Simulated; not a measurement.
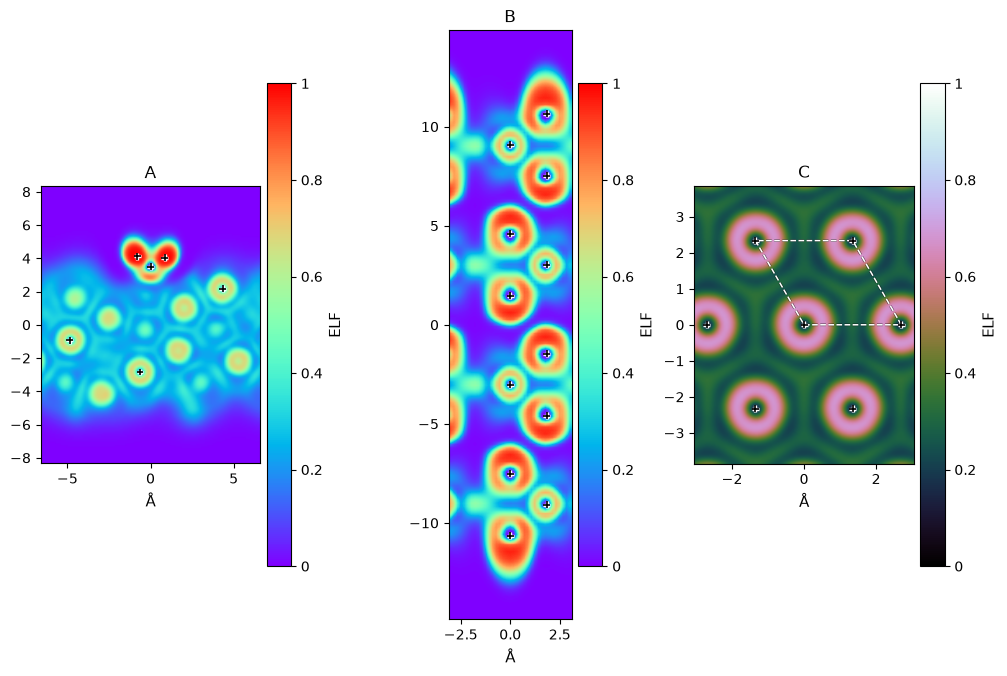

The electron localisation function of 3 systems, each on a plane through atoms (crosses mark nuclei in the plane).

Level of theory: DFT PBE+D3(BJ), scalar-relativistic, plane waves, PAW.

System 1: H2Ru22N (slab), the (110) plane of the calculation cell, a cut from vacuum to vacuum. Relaxed with some atoms held in place (force components of up to 1.6 eV/Å remain on those); computed without spin polarisation.

```
Ru N H
1.0
     9.34474    0.00000    0.00000
    -2.33619    4.47398    0.00000
     0.00000    0.00000   26.04407
Ru N H
22 1 2
Direct
  0.61743 0.13639 0.32637
  0.11743 0.13639 0.32637
  0.56440 0.59095 0.35106
  0.06440 0.59095 0.35106
  0.84471 0.04550 0.37575
  0.34471 0.04550 0.37575
  0.79168 0.50006 0.40044
  0.29168 0.50006 0.40044
  0.07199 0.95461 0.42513
  0.57199 0.95461 0.42513
  0.01848 0.40651 0.44919
  0.51871 0.40692 0.44887
  0.29919 0.86144 0.47467
  0.79591 0.85962 0.47402
  0.24721 0.31768 0.49930
  0.74504 0.31649 0.50000
  0.52915 0.76218 0.52330
  0.02645 0.77029 0.52390
  0.46946 0.22443 0.54875
  0.97354 0.22873 0.54615
  0.76003 0.68552 0.56770
  0.24922 0.67562 0.56843
  0.39913 0.00314 0.61918
  0.34189 0.08437 0.64309
  0.48307 0.96975 0.63929
```

System 2: WS2 (slab), the (110) plane of the calculation cell, a cut from vacuum to vacuum. Changed on purpose from its base cell (equal strain along x and y +0.008, atoms relaxed).

```
CELL_PARAMETERS angstrom
3.18073 0.00000 0.00000
-1.59036 2.75459 0.00000
0.00000 0.00000 68.72952
ATOMIC_POSITIONS crystal
S 0.33333 0.66667 0.34493
W 0.66667 0.33333 0.36774
S 0.33333 0.66667 0.39052
S 0.66667 0.33333 0.43317
W 0.33333 0.66667 0.45594
S 0.66667 0.33333 0.47872
S 0.33333 0.66667 0.52128
W 0.66667 0.33333 0.54406
S 0.33333 0.66667 0.56683
S 0.66667 0.33333 0.60948
W 0.33333 0.66667 0.63226
S 0.66667 0.33333 0.65507
```

System 3: Ru, the (001) plane of the conventional cell. Space group P6₃/mmc; computed without spin polarisation.

```cif
data_structure
_symmetry_space_group_name_H-M 'P 1'
_symmetry_Int_Tables_number 1
_cell_length_a 2.6976
_cell_length_b 2.6976
_cell_length_c 4.2658
_cell_angle_alpha 90.000
_cell_angle_beta 90.000
_cell_angle_gamma 120.000
_cell_volume 26.88
loop_
_atom_site_label
_atom_site_type_symbol
_atom_site_fract_x
_atom_site_fract_y
_atom_site_fract_z
_atom_site_occupancy
Ru1 Ru 0.33333 0.66667 0.25000 1
Ru2 Ru 0.66667 0.33333 0.75000 1
```

Match each panel to its system.

Answer. Panel A is system 1, H2Ru22N: the plane holds Ru, N and H. N–H (1.02 Å): the ELF climbs to about 1 towards the hydrogen, as it does in any bond to H: a covalent bond by its length. Panel B is system 2, WS2: the plane holds S and W. W–S (2.41 Å): the ELF peaks at about 0.85 in the valence shell of S, 0.8 Å from its nucleus, and is about 0.50 at the midpoint. Panel C is system 3, Ru: the plane holds Ru. Ru–Ru (2.70 Å): the ELF is about 0.30 at the midpoint.

Wall time of the runs: PBE+D3(BJ) cell relaxation (2 atoms), 15 s on 2 threads of Intel Xeon Platinum 8259CL (Skylake/Cascade Lake); PBE+D3(BJ) relaxation (2 runs, 12 to 25 atoms), 2.5 to 12 min each on 4 to 8 threads of Arm Neoverse V1. Launch command of the longest: `dft run input.yaml --threads 8 --pin off --max-ram 22528MiB --backend cpu --events-out ev --progress --plain --runs-dir out`. Each time covers all that its run computed. The hosts were shared, so the times are rough. The program was a development build.
